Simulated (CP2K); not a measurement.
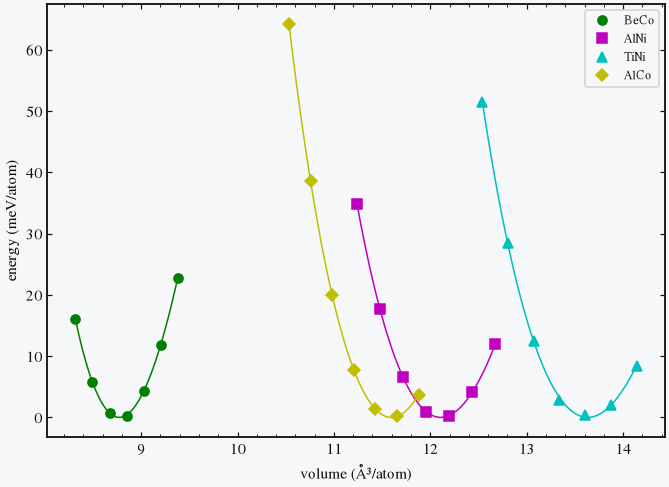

The plot gives the computed energy against volume, with one curve for each compound, for AlCo, AlNi, BeCo and TiNi (all in space group Pm-3m (No. 221)).

Calculation (CP2K 2026.2): DFT in Gaussian orbitals with a plane-wave density, collinear spins; energies at scaled volumes of the given cell, shape and fractions fixed, counted from the fit's minimum, third-order Birch-Murnaghan fit. Level: PBE, collinear spin.

occupations Fermi–Dirac; smearing width 0.05 eV; potentials GTH PBE with UZH TZVP basis.

Settings that differ: BeCo: density cutoff 11600 eV, k mesh 10×10×10; AlNi: density cutoff 8840 eV, k mesh 9×9×9; TiNi: density cutoff 8840 eV, k mesh 9×9×9; AlCo: density cutoff 11600 eV, k mesh 9×9×9.

Order the curves by fitted equilibrium volume, smallest first.

BeCo 8.773, AlCo 11.596, AlNi 12.108, TiNi 13.634 Å³/atom.

Timing: 4 timed runs behind this (PBE equation of state; inputs of 2 atoms) needed 17 to 29 min of wall time each, on one thread of Arm Neoverse V1 or Intel Xeon Platinum 8488C (Sapphire Rapids). The hosts were shared with other jobs, which can slow a run.
